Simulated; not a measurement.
System: rocksalt MgS, space group Fm-3m, 2 atoms in the primitive cell. The cell is scaled uniformly. Level of theory: PBE, built-in PAW set, no spin polarisation, no spin-orbit coupling, 10×10×10 k mesh, 420 eV cutoff, Fermi-Dirac smearing of 0.03 eV.

At 17.61 Å³/atom the lowest conduction levels at the points plotted lie 3.72 eV (Γ) and 2.79 eV (X) above the valence top at Γ.

**How does each level move from 16.73 Å³/atom to 18.49 Å³/atom?**

Γ falls by 0.79 eV and X falls by 0.22 eV. Straight lines against ln V have slopes of −7.9 eV at Γ and −2.1 eV at X.

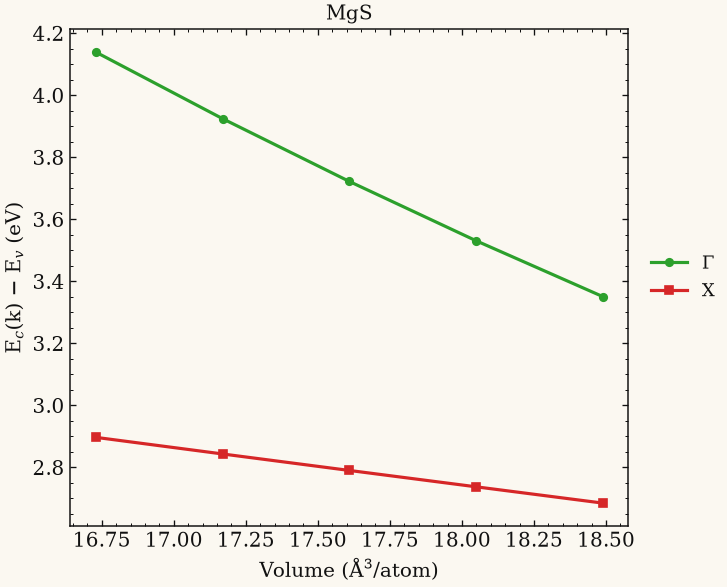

Lowest conduction level at Γ, counted from the valence-band top at Γ, and the lowest one over the whole k mesh, at X.

| volume | Γ (eV) | X (eV) | pressure (GPa) |
| --- | --- | --- | --- |
| 16.73 Å³/atom | 4.14 | 2.90 | 5.6 |
| 17.17 Å³/atom | 3.92 | 2.84 | 3.3 |
| 17.61 Å³/atom | 3.72 | 2.79 | 1.2 |
| 18.05 Å³/atom | 3.53 | 2.74 | −0.7 |
| 18.49 Å³/atom | 3.35 | 2.68 | −2.3 |

LDA, GGA and most meta-GGA functionals understate gaps.

Timing: 5 timed runs behind this (inputs of 2 atoms) needed 1.6 to 10 s of wall time each (median 1.6 s), on one thread (processor not recorded). The program was a development build.
